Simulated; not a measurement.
## Run report: Si8O15 (charge +2), geometry relaxation (part 1 of 3)

System: Si8O15 (defect cell, 23 atoms in the cell, total charge +2).
Method: DFT PBEsol, scalar-relativistic, plane waves, PAW, spin-polarised.

The structure derives from a Materials Project entry. It belongs to a series of runs on one base structure; here: V_O, charge +2, atoms relaxed at the host's cell. Figures and captions count atoms from 1; the log counts them from 0 in places.

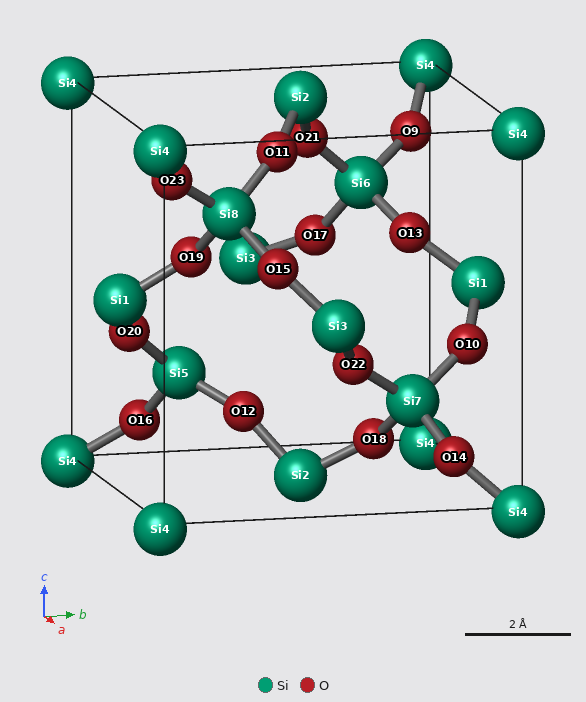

Figure 1. The starting structure (ball-and-stick view of the cell of the calculation, seen slightly off an axis; atoms are numbered from 1 in the order of the input). An atom can appear more than once, as a periodic image. Near neighbours in the periodic cell (some may lie outside the picture): Si has 4 O at 1.61 to 1.65 Å; Si has 3 O at 1.59 to 1.60 Å; O has 2 Si at 1.59 to 1.65 Å.

Key numbers:

```tsv
quantity	value
outcome	converged
electrons treated	120
free energy	−13413.9142 eV
Fermi energy	2.676 eV
gap on the k-point mesh	4.85 eV
net moment of the cell	0.00 μB
integrated absolute moment	0.00 μB
final volume	364.10 Å³
largest force (length of the vector) at the end	0.013 eV/Å
hardware	8 threads of Arm Neoverse V2, 24 GiB of memory available, shared host
wall time	52 s (CPU time 6.7 min)
peak memory	1.3 GiB
```

Notes:

Warnings of the run: starting moments were lost or changed. The cell is charged and computed with a neutralising background, so its energy and pressure depend on the cell and aren't those of a real crystal.

Input file:
```yaml
crystal:
  lattice:
    - [4.981749744, 4.981749744, 0.0]
    - [4.981749744, -4.981749744, 0.0]
    - [0.0, 0.0, -7.3354252818]
  atoms:
    - { symbol: Si, position: [0.5068506338, 0.0041123273, 0.5038806578] }
    - { symbol: Si, position: [0.4909382041, 0.5123403432, 0.0140100921] }
    - { symbol: Si, position: [-0.0128809759, 0.489910275, 0.4992426979], spin: 1.0 }
    - { symbol: Si, position: [-0.0021081639, -0.0105744301, -0.0126181846] }
    - { symbol: Si, position: [0.2384725028, 0.238182105, 0.2529466347], spin: 1.0 }
    - { symbol: Si, position: [0.2615996756, 0.7409973516, 0.7368476493] }
    - { symbol: Si, position: [0.7536741189, 0.7575514075, 0.2473269113] }
    - { symbol: Si, position: [0.7387187408, 0.2487785314, 0.7631618423] }
    - { symbol: O, position: [0.1521087107, 0.9076969626, 0.8451110972] }
    - { symbol: O, position: [0.679096728, 0.9294690298, 0.3758188344] }
    - { symbol: O, position: [0.6578181232, 0.4039392083, 0.904929558] }
    - { symbol: O, position: [0.3978285184, 0.3768849812, 0.1729054973] }
    - { symbol: O, position: [0.4426874819, 0.8298079229, 0.6326848898] }
    - { symbol: O, position: [0.9343394202, 0.825886831, 0.1288853251] }
    - { symbol: O, position: [0.9154793703, 0.3393147175, 0.644957925] }
    - { symbol: O, position: [0.089774779, 0.1661681595, 0.1046794417] }
    - { symbol: O, position: [0.1270896009, 0.6472028208, 0.5776685594] }
    - { symbol: O, position: [0.5792821445, 0.6933719986, 0.1185690579] }
    - { symbol: O, position: [0.5746005509, 0.1850722325, 0.6222955044] }
    - { symbol: O, position: [0.3218078205, 0.0776334889, 0.3849474203] }
    - { symbol: O, position: [0.324011795, 0.574523508, 0.8756340336] }
    - { symbol: O, position: [0.8275836522, 0.5723041413, 0.3656206234] }
    - { symbol: O, position: [0.8173141028, 0.0683691569, 0.8755204182] }
  host:
    lattice:
      - [-2.490874872, 2.490874872, 3.6677126409]
      - [2.490874872, -2.490874872, 3.6677126409]
      - [2.490874872, 2.490874872, -3.6677126409]
    atoms:
      - { symbol: Si, position: [0.0, 0.0, 0.0] }
      - { symbol: Si, position: [0.75, 0.25, 0.5] }
      - { symbol: O, position: [0.375, 0.2214286398, 0.3464286398] }
      - { symbol: O, position: [0.9714286398, 0.625, 0.8464286398] }
      - { symbol: O, position: [0.7785713602, 0.125, 0.1535713602] }
      - { symbol: O, position: [0.875, 0.0285713602, 0.6535713602] }
total_charge: 2
basis:
  ecutwfc: 420
  xc_grid: 2
kpoints:
  mp_grid: { grid: [2, 2, 2], shift: [0.5, 0.5, 0.5] }
hamiltonian:
  xc: pbesol
scf:
  occupations: { method: gaussian, width: 0.02 }
  lower_state_search: "off"
output:
  forces: true
  stress: false
  eigenvalues: true
  populations: true
  charged_corrections:
    defect_position: [0.17321432, 0.42321432, 0.375]
    epsilon: [[3.8701, 0.0, 0.0], [0.0, 3.8701, 0.0], [0.0, 0.0, 4.095]]
  write_density: true
  write_potential: true
  elf: true
  volumetric_format: npy
magnetization:
  spin_polarized: true
relax:
  adjacent_minimum: "off"
  f_tol: 0.03
  max_steps: 40
```

Launched with:
```bash
dft run input.yaml --threads 8 --pin off --max-ram 16384MiB --backend cpu --events-out ev --progress --plain --runs-dir out
```

The program's output:
```
Engine: dft, aarch64-unknown-linux-gnu
Pseudopotentials: kind: paw
Pseudopotential: Si, paw, valence charge 4, recommended cutoff 420 eV (normal), Si.paw
Pseudopotential: O, paw, valence charge 6, recommended cutoff 420 eV (normal), O.paw
Functional definition: PBEsol
  exchange = pbesol_x
  correlation = pbesol_c
Crystal: 23 atoms, lattice volume = 364.099 Å³
Basis set: ecut = 420 eV, 7109 PW (Γ), exchange–correlation on 96×96×100 points (8 copies of the dense FFT grid, shifted against one another)
Bands: 84, of which v1, the nominal top of the filled ones, is band 60 counted from 1 (59 counted from 0)
Symmetry: 1 space group operations
Space group: P1 (ITA 1), of the structure as read, at distance tolerance 7.1e-5 Å
Magnetic group: BNS 1.1 (UNI 1), of the structure as read, at distance tolerance 7.1e-5 Å
k-points: 4 of 8 (time reversal used)
Non-local potential: Si, projectors of the file, l = 0: 2, l = 1: 2, l = 2: 2
Non-local potential: O, projectors of the file, l = 0: 2, l = 1: 2, l = 2: 1
PAW form: soft (Blöchl's): semilocal exchange-correlation on the pseudo side does not see the compensation charge
PAW frozen core: Si, regenerated for the run's functional, and the local potential with it (the file was generated under x = pbe(κ = 0.804, μ = 0.2195149727645171), c = pbe(β = 0.06672455060314922))
PAW frozen core: O, regenerated for the run's functional, and the local potential with it (the file was generated under x = pbe(κ = 0.804, μ = 0.2195149727645171), c = pbe(β = 0.06672455060314922))
PAW one-centre angular grid: Si, 110 points (default); XC on 64 Gauss nodes
PAW one-centre angular grid: O, 110 points (default); XC on 64 Gauss nodes
Initial density: superposition of atomic densities (chi_scale 0.1, normalization cell, long waves kept (reshape's long-wave potential 0.12 eV rms))
Starting moments: Σ|m| = 2 μB on 2 of 23 sites
Initial wavefunctions: pseudopotential atomic-orbital guess
Functional: x = pbesol(κ = 0.804, μ = 0.12345679012345678), c = pbesol(β = 0.046)
SCF iter   1: F=—  HF=-13433.335988 eV  |F-HF|=—  |Δ(HF+E_count)|=         —  Δρ=7.02e-2 (↑6.95e-2 ↓7.02e-2)  dr2=7.05e1  dr2_m=1.89e-1  M=0.000 μB ∫|m|=0.329 μB  β_m=0.30  ethr=3.10e-3  ⟨swp⟩=6.1  Hψ=2994  notcnv=0  defer=55
preconditioner: auto → Resta (q_TF=auto, 2.268 Å⁻¹)  ε∞=2.4  [insulator: Δε(μ)=4.223 eV  Ē_g=17.773 eV  σ=0.020 eV  W_gap=1.00  n_scr=80 (ndim 8)  ℏωp=21.3 eV  f_vac=0.149  D(μ)=0.00/eV (n_scr^D=0)  ε∞_Penn≈2.4]
spin=Collinear: Resta preconditioning applied to the charge; magnetization (m = ρ↑ − ρ↓) channel mixes plain (no charge-response kernel on spin).
SCF iter   2: F=—  HF=-13415.246692 eV  |F-HF|=—  |Δ(HF+E_count)|=    1.81e1  Δρ=2.89e-2 (↑2.83e-2 ↓2.89e-2)  dr2=1.32e1  dr2_m=9.16e-2  M=0.000 μB ∫|m|=0.379 μB  β_m=0.30  ethr=3.10e-3  ⟨swp⟩=3.4  Hψ=1375  notcnv=0  defer=134
SCF iter   3: F=—  HF=-13412.097137 eV  |F-HF|=—  |Δ(HF+E_count)|=    3.15e0  Δρ=1.63e-2 (↑1.58e-2 ↓1.63e-2)  dr2=1.68e0  dr2_m=4.15e-2  M=0.000 μB ∫|m|=0.377 μB  β_m=0.30  ethr=3.10e-3  ⟨swp⟩=3.9  Hψ=1172  notcnv=0  defer=134
SCF iter   4: F=—  HF=-13411.868976 eV  |F-HF|=—  |Δ(HF+E_count)|=   2.28e-1  Δρ=5.50e-3 (↑4.98e-3 ↓5.50e-3)  dr2=3.20e-1  dr2_m=2.14e-2  M=0.000 μB ∫|m|=0.311 μB  β_m=0.30  ethr=1.40e-3  ⟨swp⟩=3.0  Hψ=1218  notcnv=0  defer=138
SCF iter   5: F=—  HF=-13411.882593 eV  |F-HF|=—  |Δ(HF+E_count)|=   1.36e-2  Δρ=2.47e-3 (↑2.31e-3 ↓2.47e-3)  dr2=5.42e-2  dr2_m=1.09e-2  M=0.000 μB ∫|m|=0.295 μB  β_m=0.30  ethr=2.66e-4  ⟨swp⟩=3.9  Hψ=1087  notcnv=0  defer=138
SCF iter   6: F=—  HF=-13411.909550 eV  |F-HF|=—  |Δ(HF+E_count)|=   2.70e-2  Δρ=1.75e-3 (↑1.63e-3 ↓1.75e-3)  dr2=1.17e-2  dr2_m=6.34e-3  M=0.000 μB ∫|m|=0.227 μB  β_m=0.30  ethr=4.52e-5  ⟨swp⟩=3.0  Hψ=899  notcnv=0  defer=138
SCF iter   7: F=—  HF=-13411.920262 eV  |F-HF|=—  |Δ(HF+E_count)|=   1.07e-2  Δρ=1.21e-3 (↑1.21e-3 ↓1.20e-3)  dr2=4.47e-3  dr2_m=3.70e-3  M=0.000 μB ∫|m|=0.193 μB  β_m=0.30  ethr=9.74e-6  ⟨swp⟩=2.8  Hψ=1079  notcnv=0  defer=138
Mixer restart at iter 7: flushing history
spin-set hold released at iteration 7 (site moments contracting): the magnetisation degrees of freedom join the quasi-Newton model from the next iteration; the mixer history was flushed
SCF iter   8: F=—  HF=-13411.927160 eV  |F-HF|=—  |Δ(HF+E_count)|=   6.90e-3  Δρ=9.32e-4 (↑9.21e-4 ↓9.32e-4)  dr2=2.77e-3  dr2_m=2.24e-3  M=0.000 μB ∫|m|=0.164 μB  β_m=0.65  ethr=3.72e-6  ⟨swp⟩=2.0  Hψ=693  notcnv=0  defer=138
SCF iter   9: F=—  HF=-13411.939679 eV  |F-HF|=—  |Δ(HF+E_count)|=   1.25e-2  Δρ=2.84e-4 (↑2.84e-4 ↓2.11e-4)  dr2=1.52e-4  dr2_m=1.91e-4  M=0.000 μB ∫|m|=0.055 μB  β_m=0.82  ethr=2.31e-6  ⟨swp⟩=3.5  Hψ=1150  notcnv=0  defer=138
SCF iter  10: F=—  HF=-13411.940255 eV  |F-HF|=—  |Δ(HF+E_count)|=   5.77e-4  Δρ=2.05e-4 (↑8.47e-5 ↓2.05e-4)  dr2=1.91e-4  dr2_m=4.34e-5  M=0.000 μB ∫|m|=0.032 μB  β_m=0.82  ethr=1.26e-7  ⟨swp⟩=2.2  Hψ=1151  notcnv=0  defer=139
SCF iter  11: F=—  HF=-13411.940382 eV  |F-HF|=—  |Δ(HF+E_count)|=   1.27e-4  Δρ=7.73e-5 (↑7.73e-5 ↓4.29e-5)  dr2=1.59e-5  dr2_m=8.83e-6  M=0.000 μB ∫|m|=0.015 μB  β_m=0.91  ethr=1.26e-7  ⟨swp⟩=2.0  Hψ=958  notcnv=0  defer=139
iter 12 did not close the SCF: its close was put off for a magnetic moment that had not settled (scf_convergence_deferred on its scf_iter line)
SCF iter  12: F=-13411.940404 eV  HF=-13411.940413 eV  |F-HF|=8.69e-6  |Δ(HF+E_count)|=   3.11e-5  Δρ=5.16e-5 (↑4.11e-5 ↓5.16e-5)  dr2=1.58e-5  dr2_m=2.59e-6  M=0.000 μB ∫|m|=0.008 μB  β_m=0.81  ethr=1.33e-8  ⟨swp⟩=24.1  Hψ=8397  notcnv=0
iter 13 did not close the SCF: its close was put off for a magnetic moment that had not settled (scf_convergence_deferred on its scf_iter line)
SCF iter  13: F=-13411.940420 eV  HF=-13411.940418 eV  |F-HF|=1.38e-6  |Δ(HF+E_count)|=   5.21e-6  Δρ=1.72e-5 (↑1.52e-5 ↓1.72e-5)  dr2=5.23e-7  dr2_m=7.67e-7  M=0.000 μB ∫|m|=0.004 μB  β_m=0.90  ethr=1.31e-8  ⟨swp⟩=10.9  Hψ=5532  notcnv=0
iter 14 did not close the SCF: its close was put off for a magnetic moment that had not settled (scf_convergence_deferred on its scf_iter line)
SCF iter  14: F=-13411.940422 eV  HF=-13411.940422 eV  |F-HF|=3.76e-7  |Δ(HF+E_count)|=   3.80e-6  Δρ=7.46e-6 (↑7.37e-6 ↓7.46e-6)  dr2=5.50e-7  dr2_m=3.37e-8  M=0.000 μB ∫|m|=0.001 μB  β_m=0.72  ethr=4.36e-10  ⟨swp⟩=10.0  Hψ=5343  notcnv=0
SCF iter  15: F=-13411.940422 eV  HF=-13411.940422 eV  |F-HF|=3.41e-8  |Δ(HF+E_count)|=   3.39e-8  Δρ=1.73e-6 (↑1.73e-6 ↓1.46e-6)  dr2=1.96e-8  dr2_m=4.37e-9  M=0.000 μB ∫|m|=0.000 μB  ethr=4.36e-10  ⟨swp⟩=7.2  Hψ=4329  notcnv=0
WARN: the starting moments were not kept: the SCF closed with an absolute magnetisation of 1.8e-4 μB, where they sum to 2 μB in size (2 sites). That is at most 0.1 of that sum. Measured as dr2_m measures the in/out step, that magnetisation stands 1.9e-9 eV from none, at or under the dr2_threshold of 2.3e-5 eV: it is no larger than a step whose dr2_m would equal this threshold. The system may hold no moment; this SCF shows only that its start led to no more than that. To try another start: raise the starting moments (crystal.atoms[].spin, magnetization.per_species, magnetization.initial_magnetization, or on a non-collinear deck that types none of these the spinor_matrix: blocks that start its atoms; where the total moment is fixed, keep their sum and leave initial_magnetization as it is; typed ones take the place of any that the run laid by itself, positive ones on a crystal's lanthanoids without a Hubbard term where scf.initial_density.shell_occupations: [] is typed) or, if the notice of its spin-set hold's release reads "site moments contracting" or "site moments show no strong build", lengthen the hold (scf.mixing.spin_hold: { on: { confirm: 4 } }). Each may lead to a state that holds a moment. A second SCF, from the converged charge density, with the starting moments and any scf.initial_density.shell_occupations laid on it anew, would have followed, and was not run: the deck does not ask for one (magnetization.retry_lost_moments is false, the default). To let it run, set magnetization.retry_lost_moments: true and run the deck again, where that key's refused combinations let it; where memory then withholds it, that run's warning says so.
SCF 1 converged in 15 iterations: F = -13411.940422 eV  dr2 = 1.96e-8
  greatest PAW one-centre occupation: 0.862 electrons in one spin orbital (limit 2), on the O atom at site 19 (counted from 0), in its partial waves of l = 0
relax step   1: F+E_penalty+E_count = -13411.94042212 eV  Δ(F+E_penalty+E_count) = +0.000e0 eV  max|allowed force component| = 2.708e0 eV/Å  Δτ_max = 0.0000 Å  (15 SCF iters, dr2 threshold 2.25e-5 eV, accepted)
Initial density: handed on by an earlier stage of this run
Starting moments: Σ|m| = 2 μB on 2 of 23 sites; this step starts from the density that it was given
Initial wavefunctions: those handed on with the density
iter 1 solved again at ethr=3.68e-4 eV; its pass at ethr=3.10e-3 eV (dr2=4.42e-1 eV) is discarded
SCF iter   1: F=—  HF=-13412.837710 eV  |F-HF|=—  |Δ(HF+E_count)|=         —  Δρ=5.37e-3 (↑5.37e-3 ↓5.34e-3)  dr2=4.44e-1  dr2_m=4.76e-3  M=0.000 μB ∫|m|=0.089 μB  β_m=0.30  ethr=3.68e-4  ⟨swp⟩=2.0  Hψ=2718  notcnv=0  defer=129
preconditioner: auto → Resta (q_TF=auto, 2.268 Å⁻¹)  ε∞=2.8  [insulator: Δε(μ)=1.558 eV  Ē_g=16.056 eV  σ=0.020 eV  W_gap=1.00  n_scr=80 (ndim 8)  ℏωp=21.3 eV  f_vac=0.266  D(μ)=0.00/eV (n_scr^D=0)  ε∞_Penn≈2.8]
spin=Collinear: Resta preconditioning applied to the charge; magnetization (m = ρ↑ − ρ↓) channel mixes plain (no charge-response kernel on spin).
SCF iter   2: F=—  HF=-13412.759876 eV  |F-HF|=—  |Δ(HF+E_count)|=   7.78e-2  Δρ=3.27e-3 (↑3.27e-3 ↓3.25e-3)  dr2=1.37e-1  dr2_m=2.50e-3  M=0.000 μB ∫|m|=0.076 μB  β_m=0.47  ethr=3.68e-4  ⟨swp⟩=2.1  Hψ=577  notcnv=0  defer=129
SCF iter   3: F=—  HF=-13412.737052 eV  |F-HF|=—  |Δ(HF+E_count)|=   2.28e-2  Δρ=9.52e-4 (↑9.52e-4 ↓9.20e-4)  dr2=6.70e-3  dr2_m=3.82e-4  M=0.000 μB ∫|m|=0.044 μB  β_m=0.50  ethr=1.14e-4  ⟨swp⟩=3.5  Hψ=980  notcnv=0  defer=144
SCF iter   4: F=—  HF=-13412.739579 eV  |F-HF|=—  |Δ(HF+E_count)|=   2.53e-3  Δρ=3.94e-4 (↑3.94e-4 ↓3.21e-4)  dr2=1.17e-3  dr2_m=9.53e-5  M=0.000 μB ∫|m|=0.025 μB  β_m=0.75  ethr=5.58e-6  ⟨swp⟩=2.4  Hψ=1083  notcnv=0  defer=144
SCF iter   5: F=—  HF=-13412.740786 eV  |F-HF|=—  |Δ(HF+E_count)|=   1.21e-3  Δρ=1.55e-4 (↑1.49e-4 ↓1.55e-4)  dr2=2.48e-4  dr2_m=9.29e-6  M=0.000 μB ∫|m|=0.007 μB  β_m=0.67  ethr=9.73e-7  ⟨swp⟩=2.0  Hψ=947  notcnv=0  defer=144
iter 6 did not close the SCF: its close was put off for a magnetic moment that had not settled (scf_convergence_deferred on its scf_iter line)
SCF iter   6: F=-13412.740823 eV  HF=-13412.740807 eV  |F-HF|=1.60e-5  |Δ(HF+E_count)|=   2.14e-5  Δρ=5.70e-5 (↑4.74e-5 ↓5.70e-5)  dr2=2.71e-5  dr2_m=3.66e-6  M=0.000 μB ∫|m|=0.004 μB  β_m=0.74  ethr=8.33e-8  ⟨swp⟩=21.4  Hψ=7088  notcnv=0
iter 7 did not close the SCF: its close was put off for a magnetic moment that had not settled (scf_convergence_deferred on its scf_iter line)
SCF iter   7: F=-13412.740836 eV  HF=-13412.740833 eV  |F-HF|=2.65e-6  |Δ(HF+E_count)|=   2.58e-5  Δρ=2.16e-5 (↑2.16e-5 ↓1.98e-5)  dr2=4.36e-6  dr2_m=5.14e-7  M=0.000 μB ∫|m|=0.002 μB  β_m=0.74  ethr=2.25e-8  ⟨swp⟩=12.9  Hψ=5740  notcnv=0
SCF iter   8: F=-13412.740838 eV  HF=-13412.740838 eV  |F-HF|=8.19e-8  |Δ(HF+E_count)|=   4.42e-6  Δρ=1.01e-5 (↑1.01e-5 ↓9.92e-6)  dr2=1.07e-6  dr2_m=6.68e-8  M=0.000 μB ∫|m|=0.001 μB  ethr=3.63e-9  ⟨swp⟩=11.0  Hψ=5263  notcnv=0
the starting moments were not kept: the SCF closed with an absolute magnetisation of 5.5e-4 μB, where they sum to 2 μB in size (2 sites). That is at most 0.1 of that sum. Measured as dr2_m measures the in/out step, that magnetisation stands 2.6e-8 eV from none, at or under the dr2_threshold of 1.0e-4 eV: it is no larger than a step whose dr2_m would equal this threshold.
SCF 2 converged in 8 iterations: F = -13412.740838 eV  dr2 = 1.07e-6
relax step   2: F+E_penalty+E_count = -13412.74083758 eV  Δ(F+E_penalty+E_count) = -8.004e-1 eV  max|allowed force component| = 2.514e0 eV/Å  Δτ_max = 0.1566 Å  (8 SCF iters, dr2 threshold 1.00e-4 eV, accepted)
[... from here on the SCF iterations and repeated set-up lines of each step are left out, up to the last step ...]
SCF 3 converged in 7 iterations: F = -13413.140814 eV  dr2 = 9.82e-6
relax step   3: F+E_penalty+E_count = -13413.14081369 eV  Δ(F+E_penalty+E_count) = -4.000e-1 eV  max|allowed force component| = 3.547e0 eV/Å  Δτ_max = 0.1946 Å  (7 SCF iters, dr2 threshold 1.00e-4 eV, accepted)
SCF 4 converged in 7 iterations: F = -13413.691925 eV  dr2 = 9.21e-6
relax step   4: F+E_penalty+E_count = -13413.69192451 eV  Δ(F+E_penalty+E_count) = -5.511e-1 eV  max|allowed force component| = 1.017e0 eV/Å  Δτ_max = 0.2000 Å  (7 SCF iters, dr2 threshold 1.00e-4 eV, accepted)
SCF 5 converged in 6 iterations: F = -13413.890318 eV  dr2 = 2.47e-5
relax step   5: F+E_penalty+E_count = -13413.89031802 eV  Δ(F+E_penalty+E_count) = -1.984e-1 eV  max|allowed force component| = 1.705e-1 eV/Å  Δτ_max = 0.1062 Å  (6 SCF iters, dr2 threshold 8.52e-5 eV, accepted)
SCF 6 converged in 7 iterations: F = -13413.903067 eV  dr2 = 4.89e-7
relax step   6: F+E_penalty+E_count = -13413.90306688 eV  Δ(F+E_penalty+E_count) = -1.275e-2 eV  max|allowed force component| = 4.334e-2 eV/Å  Δτ_max = 0.0517 Å  (7 SCF iters, dr2 threshold 1.82e-6 eV, accepted)
SCF 7 converged in 8 iterations: F = -13413.907450 eV  dr2 = 1.27e-8
relax step   7: F+E_penalty+E_count = -13413.90745039 eV  Δ(F+E_penalty+E_count) = -4.384e-3 eV  max|allowed force component| = 1.941e-2 eV/Å  Δτ_max = 0.0478 Å  (8 SCF iters, accepted)
SCF 8 converged in 9 iterations: F = -13413.909845 eV  dr2 = 2.54e-8
relax step   8: F+E_penalty+E_count = -13413.90984456 eV  Δ(F+E_penalty+E_count) = -2.394e-3 eV  max|allowed force component| = 1.855e-1 eV/Å  Δτ_max = 0.1587 Å  (9 SCF iters, accepted)
SCF 9 converged in 5 iterations: F = -13413.914194 eV  dr2 = 2.64e-6
relax step   9: F+E_penalty+E_count = -13413.91419360 eV  Δ(F+E_penalty+E_count) = -4.349e-3 eV  max|allowed force component| = 1.391e-2 eV/Å  Δτ_max = 0.0122 Å  (5 SCF iters, dr2 threshold 6.90e-6 eV, accepted)
iter 1 solved again at ethr=2.20e-9 eV; its pass at ethr=3.10e-3 eV (dr2=2.63e-6 eV) is discarded
SCF iter   1: F=—  HF=-13413.914195 eV  |F-HF|=—  |Δ(HF+E_count)|=         —  Δρ=1.51e-5 (↑1.51e-5 ↓1.50e-5)  dr2=2.64e-6  dr2_m=1.82e-9  M=0.000 μB ∫|m|=0.000 μB  β_m=0.30  ethr=2.20e-9  ⟨swp⟩=1.0  Hψ=1616  notcnv=0
preconditioner: auto → Resta (q_TF=auto, 2.268 Å⁻¹)  ε∞=2.8  [insulator: Δε(μ)=4.851 eV  Ē_g=16.106 eV  σ=0.020 eV  W_gap=1.00  n_scr=80 (ndim 8)  ℏωp=21.3 eV  f_vac=0.273  D(μ)=0.00/eV (n_scr^D=0)  ε∞_Penn≈2.8]
spin=Collinear: Resta preconditioning applied to the charge; magnetization (m = ρ↑ − ρ↓) channel mixes plain (no charge-response kernel on spin).
SCF iter   2: F=—  HF=-13413.914194 eV  |F-HF|=—  |Δ(HF+E_count)|=   3.05e-7  Δρ=6.01e-6 (↑6.01e-6 ↓5.91e-6)  dr2=6.12e-7  dr2_m=1.12e-9  M=0.000 μB ∫|m|=0.000 μB  β_m=0.40  ethr=2.20e-9  ⟨swp⟩=2.0  Hψ=802  notcnv=0
SCF iter   3: F=—  HF=-13413.914195 eV  |F-HF|=—  |Δ(HF+E_count)|=   2.03e-7  Δρ=2.44e-6 (↑2.44e-6 ↓2.42e-6)  dr2=1.82e-7  dr2_m=4.10e-10  M=0.000 μB ∫|m|=0.000 μB  β_m=0.70  ethr=5.10e-10  ⟨swp⟩=2.8  Hψ=926  notcnv=0
SCF iter   4: F=-13413.914195 eV  HF=-13413.914195 eV  |F-HF|=2.26e-9  |Δ(HF+E_count)|=   2.45e-7  Δρ=1.14e-6 (↑1.13e-6 ↓1.14e-6)  dr2=1.62e-8  dr2_m=9.22e-13  M=0.000 μB ∫|m|=0.000 μB  ethr=8.33e-11  ⟨swp⟩=10.1  Hψ=4380  notcnv=0
the starting moments were not kept: the SCF closed with an absolute magnetisation of 9.7e-7 μB, where they sum to 2 μB in size (2 sites). That is at most 0.1 of that sum. Measured as dr2_m measures the in/out step, that magnetisation stands 1.1e-13 eV from none, at or under the dr2_threshold of 1.0e-7 eV: it is no larger than a step whose dr2_m would equal this threshold.
SCF 10 converged in 4 iterations: F = -13413.914195 eV  dr2 = 1.62e-8
relax step  10: F+E_penalty+E_count = -13413.91419490 eV  Δ(F+E_penalty+E_count) = -1.296e-6 eV  max|allowed force component| = 1.345e-2 eV/Å  Δτ_max = 0.0000 Å  (4 SCF iters, accepted)
```
